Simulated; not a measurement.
## W$_{12}$S$_{24}$N: single-point calculation (part 1 of 2)

W$_{12}$S$_{24}$N (defect cell, 37 atoms in the cell), computed with DFT PBE, scalar-relativistic, plane waves, PAW, spin-polarised.

The structure derives from a Materials Project entry.

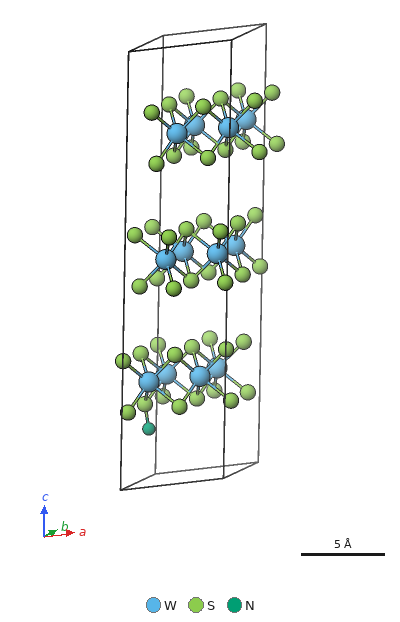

Figure 1. The structure as given in the input (ball-and-stick view of the cell of the calculation, with the vacuum cut short, seen slightly off an axis; bonded neighbours outside the cell are drawn too). An atom can appear more than once, as a periodic image. Near neighbours in the periodic cell (some may lie outside the picture): W has 6 S at 2.41 to 2.45 Å; S has 3 W at 2.41 to 2.42 Å; S has 1 N at 1.54 Å and 3 W at 2.43 to 2.45 Å; N has 1 S at 1.54 Å.

**Results in brief**

- outcome: converged
- electrons treated: 317
- free energy: −146677.8930 eV
- Fermi energy: 5.273 eV
- gap on the k-point mesh: 0.19 eV
- net moment of the cell: 1.00 μB
- integrated absolute moment: 1.15 μB
- largest force (length of the vector): 0.038 eV/Å
- hardware: 4 threads of AMD EPYC (Zen 5), 32 GiB of memory available, shared host
- wall time: 74 s (CPU time 4.9 min)
- peak memory: 5 GiB

**Remarks**

Notes on the run: no lower state was ruled out. The mesh needn't hold the band edges, so the true gap of this method can differ. Spin–orbit coupling is left out, which matters for W. The k-point mesh may be coarse for a cell of this size, so the results may not be converged.

**Input file**
```yaml
crystal:
  lattice:
    - [-3.182954, -5.513038, 0.0]
    - [3.182954, -5.513038, 0.0]
    - [-1.591477, -2.756519, 28.532218]
  atoms:
    - { symbol: W, position: [0.8445898414, 0.6635803938, 0.6608486979] }
    - { symbol: W, position: [0.3445924606, 0.6635769006, 0.6608474528] }
    - { symbol: W, position: [0.8445888259, 0.1635794543, 0.6608469213] }
    - { symbol: W, position: [0.3445939673, 0.1635792907, 0.660846964] }
    - { symbol: W, position: [0.8747015889, 0.3324590291, 0.9216298191] }
    - { symbol: W, position: [0.3747014563, 0.3324594306, 0.921629781] }
    - { symbol: W, position: [0.874701988, 0.8324589148, 0.9216297865] }
    - { symbol: W, position: [0.3747014, 0.8324588823, 0.9216297911] }
    - { symbol: W, position: [0.6421321568, 0.3289044536, 0.3999201393], spin: 0.01 }
    - { symbol: W, position: [0.148388544, 0.3237403512, 0.4004834976], spin: 0.01 }
    - { symbol: W, position: [0.6366469449, 0.8348249368, 0.4005175043] }
    - { symbol: W, position: [0.1455364052, 0.8309898133, 0.3998849581], spin: 0.13 }
    - { symbol: S, position: [0.6805243188, 0.6657926454, 0.9766500946] }
    - { symbol: S, position: [0.1805244484, 0.6657924417, 0.9766501702] }
    - { symbol: S, position: [0.6805242686, 0.1657925013, 0.9766500989] }
    - { symbol: S, position: [0.1805246072, 0.1657924555, 0.9766500757] }
    - { symbol: S, position: [0.9495675487, 0.6630926727, 0.4539102921] }
    - { symbol: S, position: [0.4481114554, 0.661601088, 0.4553787001], spin: 0.01 }
    - { symbol: S, position: [0.9476738897, 0.162275509, 0.4552959007], spin: 0.01 }
    - { symbol: S, position: [0.4497235254, 0.1643936817, 0.4559499279], spin: 0.02 }
    - { symbol: S, position: [0.9837495643, 0.3302416525, 0.715873307] }
    - { symbol: S, position: [0.4837450389, 0.3302451225, 0.7158737204] }
    - { symbol: S, position: [0.9837486473, 0.8302463221, 0.7158736449] }
    - { symbol: S, position: [0.4837424643, 0.8302477278, 0.7158738803] }
    - { symbol: S, position: [0.7355425737, 0.6657923085, 0.8666146981] }
    - { symbol: S, position: [0.23554279, 0.6657923, 0.8666145785] }
    - { symbol: S, position: [0.73554257, 0.1657924738, 0.8666146829] }
    - { symbol: S, position: [0.2355426302, 0.1657923739, 0.8666146887] }
    - { symbol: S, position: [0.9997271228, 0.6603678436, 0.3455633232] }
    - { symbol: S, position: [0.5045756963, 0.6629511962, 0.3448004464] }
    - { symbol: S, position: [1.0041571429, 0.1634158612, 0.3448556533] }
    - { symbol: S, position: [0.5042221687, 0.1631795103, 0.3445300643], spin: 0.01 }
    - { symbol: S, position: [0.5387642338, 0.330247801, 0.6058323731] }
    - { symbol: S, position: [0.0387603421, 0.3302511675, 0.6058331538] }
    - { symbol: S, position: [0.5387681609, 0.8302426077, 0.6058329289] }
    - { symbol: S, position: [0.0387627136, 0.8302441886, 0.6058332679] }
    - { symbol: "N", position: [0.0388830825, 0.6718873753, 0.2917067655], spin: 0.37 }
magnetization:
  spin_polarized: true
basis:
  ecutwfc: 420
  fft_grid_basis: typed
kpoints:
  mp_grid: { grid: [2, 2, 2] }
hamiltonian:
  xc: pbe
  pseudopotentials: { kind: paw }
scf:
  occupations: { method: gaussian, width: 0.05 }
  n_extra_bands: 14
output:
  forces: true
  stress: false
  eigenvalues: true
  bader: false
  write_density: false
  volumetric_format: npy
  populations: true
  band_densities: [{ e_range: [-0.7, -0.09] }, { e_range: [0.08, 0.69] }]
  dos:
    e_range: [-30, 8]
    de: 0.02
    method: { smearing: { sigma: 0.03, scheme: gaussian } }
    projected: { site_lists: { "N": ["N"], S: [S], W: [W] } }
checkpoint:
  read: start.run
  write: ck
  compress: false
  write_wavefunctions: false
  write_every: 100000
```

Launch command:
```bash
dft run input.yaml --threads 4 --pin off --max-ram 10240MiB --backend cpu --events-out ev --progress --plain --runs-dir out
```

**Log**
```
Warning: the band count 173 (scf.n_extra_bands) hosts the net moment |M| = 0.5700 μB (N_el = 317) but caps the reachable moment at 2·n_bands − N_el = 29.0000 μB, below the 196 bands that the automatic rule leaves for it — a moment growing past the seed, or the majority channel's smearing tail, pins there with fewer empty majority states than that count leaves; raise or omit scf.n_extra_bands unless the cap is intended
Warning: checkpoint.read: spin seed differs: saved b5b4a7bf4421…, current 40aea241bb8a…; the loaded state replaces the seed-built initial guess (but the starting_ns of a DFT+U solve that opens without the state's occupation matrices), so the run may converge into the producing seed's basin, or, where the symmetry group that follows from this deck's starting moments and starting_ns does not hold the saved magnetisation, lose that magnetisation at its first build. Where atoms have moved since the state was saved, this difference can also decide whether moments are moved with them. A self-consistent run of this deck without the state starts from its starting moments and, under a DFT+U term, its starting_ns
scf.n_extra_bands = 14 over 159 filled bands (N_el = 317.0): the run solves 173 bands
Engine: dft, x86_64-unknown-linux-gnu
Pseudopotentials: kind: paw
Pseudopotential: W, paw, valence charge 14, recommended cutoff 420 eV (normal), W.paw
Pseudopotential: S, paw, valence charge 6, recommended cutoff 420 eV (normal), S.paw
Pseudopotential: N, paw, valence charge 5, recommended cutoff 420 eV (normal), N.paw
Functional definition: PBE
  parameter kappa = 0.804
  parameter beta = 0.06672455060314922
  exchange = pbe_x(kappa = kappa, mu = beta*pi^2/3)
  correlation = pbe_c(beta = beta)
Crystal: 37 atoms, lattice volume = 1001.352 Å³
Basis set: ecut = 420 eV, 19635 PW (Γ), exchange–correlation on 90×90×384 points (8 copies of the dense FFT grid, shifted against one another)
Bands: 173, of which v1, the nominal top of the filled ones, is band 159 counted from 1 (158 counted from 0)
Symmetry: 1 space group operations
Space group: P1 (ITA 1), of the structure as read, at distance tolerance 1.0e-4 Å
Magnetic group: BNS 1.1 (UNI 1), of the structure as read, at distance tolerance 1.0e-4 Å
k-points: 8
Non-local potential: W, projectors of the file, l = 0: 3, l = 1: 2, l = 2: 2, l = 3: 1
Non-local potential: S, projectors of the file, l = 0: 2, l = 1: 2, l = 2: 2
Non-local potential: N, projectors of the file, l = 0: 2, l = 1: 2, l = 2: 1
PAW form: soft (Blöchl's): semilocal exchange-correlation on the pseudo side does not see the compensation charge
PAW one-centre angular grid: W, 590 points (default); XC on 64 Gauss nodes
PAW one-centre angular grid: S, 110 points (default); XC on 64 Gauss nodes
PAW one-centre angular grid: N, 110 points (default); XC on 64 Gauss nodes
Initial density: read from a saved state, or passed on in memory by an earlier SCF of this step, an earlier step, the calling program or the single point that the run made first
Stability of the state it starts from, as read at its close in the collinear treatment: not read negative (Ritz values of 1 − χ₀K, real part plus size of imaginary part, from 0.22 to 0.42, by its mixing steps under no symmetry); its run was given moments
Starting moments: Σ|m| = 0.57 μB on 8 of 37 sites; this step starts from the density that it was given
Initial wavefunctions: pseudopotential atomic-orbital guess
Functional: x = pbe(κ = 0.804, μ = 0.2195149727645171), c = pbe(β = 0.06672455060314922)
iter 1 solved again at ethr=5.94e-7 eV; its pass at ethr=3.10e-3 eV (dr2=1.88e-3 eV) is discarded
SCF iter   1: F=—  HF=-146677.893035 eV  |F-HF|=—  |Δ(HF+E_count)|=         —  Δρ=1.01e-6 (↑8.87e-7 ↓1.01e-6)  dr2=5.61e-8  dr2_m=5.06e-10  M=0.999 μB ∫|m|=1.148 μB  β_m=0.30  ethr=5.94e-7  ⟨swp⟩=4.6  Hψ=23389  notcnv=0
eigensolver tolerance schedule: the retry pair's looser diagonalisation over-reported the residual by 33566.74 of it (diagonalisation noise at an unbounded share of the residual, at the tolerance the schedule requests for it); recorded, not acted on — ethr = c·dr2/N_el stays at c = 1.0e-1
preconditioner: auto → Resta (q_TF=auto, 2.252 Å⁻¹)  ε∞=6.0  [insulator: Δε(μ)=0.189 eV  Ē_g=7.821 eV  σ=0.050 eV  W_gap=0.99  n_scr=184 (ndim 8)  ℏωp=17.4 eV  f_vac=0.335  D(μ)=0.25/eV (n_scr^D=0)  ε∞_Penn≈6.0  vacuum switching on, ρ_ref=4.4e-3 e/Å³]
spin=Collinear: Resta preconditioning applied to the charge; magnetization (m = ρ↑ − ρ↓) channel mixes plain (no charge-response kernel on spin).
SCF iter   2: F=—  HF=-146677.893047 eV  |F-HF|=—  |Δ(HF+E_count)|=   1.26e-5  Δρ=4.58e-7 (↑3.51e-7 ↓4.58e-7)  dr2=8.29e-9  dr2_m=2.62e-10  M=0.999 μB ∫|m|=1.148 μB  β_m=0.30  ethr=1.77e-11  ⟨swp⟩=10.3  Hψ=16809  notcnv=0
SCF iter   3: F=-146677.893047 eV  HF=-146677.893047 eV  |F-HF|=1.19e-9  |Δ(HF+E_count)|=  1.75e-10  Δρ=3.45e-7 (↑2.18e-7 ↓3.45e-7)  dr2=2.84e-9  dr2_m=2.14e-10  M=0.999 μB ∫|m|=1.148 μB  ethr=2.62e-12  ⟨swp⟩=1.0  Hψ=7378  notcnv=0
SCF 1 converged in 3 iterations: F = -146677.893047 eV  dr2 = 2.84e-9
  greatest PAW one-centre occupation: 1.000 electrons in one spin orbital (limit 2), on the W atom at site 11 (counted from 0), in its partial waves of l = 0
NSCF: frozen V_eff on 8 k-points
SCF converged after 3 iterations
Magnetization: 0.9986 μB (158.9993 up, 158.0007 down)
Absolute magnetization: 1.1504 μB (∫|ρ↑−ρ↓|, with the PAW one-centre terms)
Spin contamination: 0.0093 ħ² per cell (⟨S²⟩ above its minimum at these occupations)
Per-site moments (μB) at R_I (Å): [(6.619848331428626e-6, 0.9969343386431633), (9.896095258115024e-7, 0.9969319196979097), (5.958895527028931e-7, 0.9969316791695434), (-3.521376947973475e-6, 0.996932298073809), (9.369772440398546e-7, 0.9969393385081392), (9.507497245005853e-7, 0.9969393770461521), (9.93993983750379e-7, 0.9969397036933144), (9.48554335449258e-7, 0.9969393282079755), (0.012136200884924874, 0.9963616249861917), (0.010763861494275958, 0.9931615120593534), (0.0016089547170737109, 0.9937712513735533), (0.12825567626494613, 0.9943184785887618), (1.0067317516721734e-7, 0.9969787190465023), (1.0250410495984892e-7, 0.996978608859588), (7.965528641037548e-8, 0.9969786574289601), (8.084720704920788e-8, 0.9969784920122748), (-0.001916850842991773, 0.9954946029058536), (0.006658126305492201, 0.9954911629089616), (0.0053200071515818485, 0.9965167108578016), (0.015719832019057023, 0.9931615120593534), (7.791335740671381e-7, 0.9970214395604059), (-3.8229968682904075e-7, 0.9970220790871653), (1.58469253555061e-7, 0.9970196676996023), (6.800553866807742e-7, 0.997018983272363), (1.6153088540762428e-7, 0.9969394630056593), (1.889128698648126e-7, 0.9969393282079755), (1.755245102789112e-7, 0.9969393385081392), (1.7020338060306902e-7, 0.9969394985969989), (-0.0003197530799735683, 0.6361639515672557), (0.0021168742406913314, 0.9943184785887618), (0.0015306571441866823, 0.9955050946822754), (0.006878070555104483, 0.9948184107735197), (2.3592572331474915e-6, 0.9969319196979097), (6.661059149766463e-7, 0.9969344152317082), (-1.6258339503778513e-7, 0.9969363926156881), (7.703502107360532e-6, 0.9969316791695434), (0.36899767192720906, 0.6361639515672557)]
Free energy (F): -146677.893047 eV
Harris-Foulkes:  -146677.893047 eV  (|F-HF|=1.19e-9)
Internal energy: -146677.892739 eV  (E = F + TS)
E sigma→0 (E₀):  -146677.892893 eV
Entropy (-TS):   -0.000308 eV (-0.008 meV/atom)
Fermi energy:    5.272670 eV
--- Per-component energies (eV) ---
  E_band       = -4158.669300
  E_kinetic    = 8111.991265
  E_local      = -101527.428186  (includes V_loc(G=0)·N_el)
  E_nonlocal   = 734.613793
  E_hartree    = 47604.810938
  E_xc         = -5599.642989
  E_vxc        = -5048.049203  (∫ρ·V_xc dr)
  E_paw        = -117283.894443  (= ΣΔE_a)
  E_vpaw       = -1639.418312  (= ΣTr[D̂ρ^β])
  E_aug_tail   = -0.000626  (compensation charges beyond the density's cutoff)
  E_ewald      = 21281.657509
  E_smearing   = -0.000308  (= −TS)
  E_closure    = -0.000000  (closes the sum)
  Σ components = -146677.893047   (vs F -146677.893047, Δ=0.00e0)
```
